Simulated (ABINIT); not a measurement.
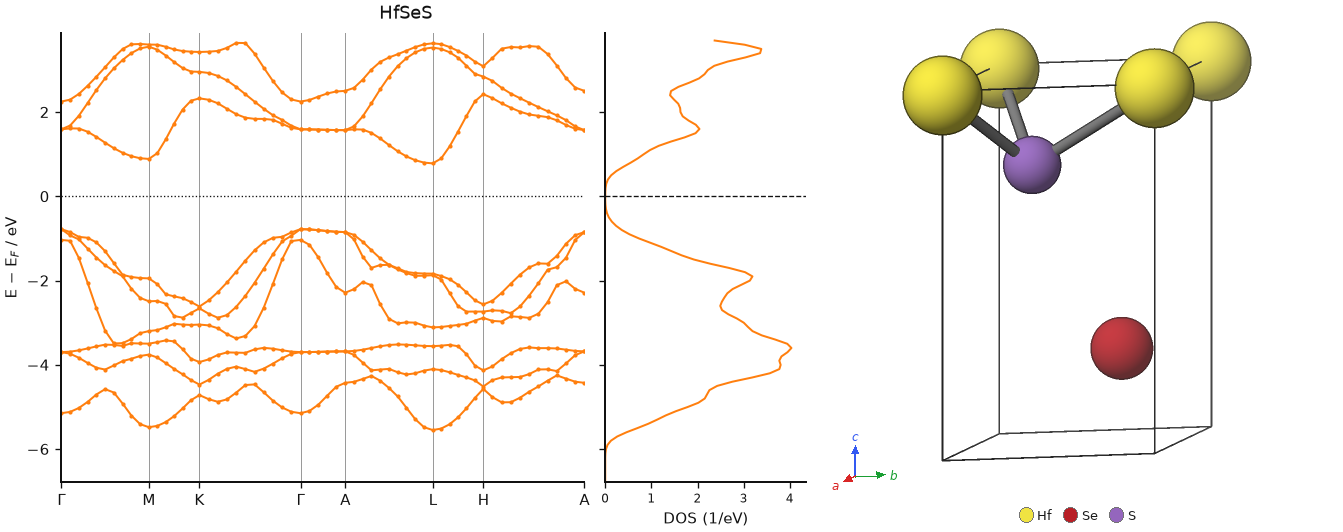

Write a caption that states what the plot shows.

Band structure and density of states of HfSeS, space group P3m1 (No. 156), 3 atoms in the cell (a = 3.702 Å, c = 6.283 Å (hexagonal axes)), beside the structure. Level of theory: TB-mBJ, JTH PAW LDA v2.0, no spin polarisation, no spin-orbit coupling, 7×7×4 k mesh, 653 eV cutoff, Fermi-Dirac smearing of 0.05 eV; code ABINIT 10.8.3 (patched build). Energies are counted from the Fermi level. The path runs straight from each named point to the next. The DOS curve is built from the levels of the k mesh with Gaussians 0.55 eV wide, which also blur the band edges; ripples of that width can come from the mesh.

A semiconductor. The gap along this path is 1.56 eV and indirect, from the valence-band top at Γ to the conduction-band bottom at L; the smallest direct gap is 2.37 eV, at Γ. At A the top valence band lies only 0.07 eV lower. Two bands meet at the valence-band top at Γ: it is doubly degenerate (spin aside). The top valence band spans 1.8 eV and the lowest conduction band 1.6 eV. The direct gaps are 4.99 eV at H, 2.42 eV at A and 4.94 eV at K.

The constant c of TB-mBJ comes from the pseudo density here, which moves gaps by up to 0.3 eV between sets of potentials. The PAW data sets were made with another functional. Spin-orbit coupling is left out, which matters for Hf and Se. The cell comes from a database of computed structures, and whether it is the stable form of this composition wasn't checked.

The TB-mBJ band structure behind this (3 atoms in its input) needed 8.9 min of wall time on one thread of Arm Neoverse V2. The command was `abinit run.abi > log 2>&1`. The host was shared with other jobs, which can slow a run.
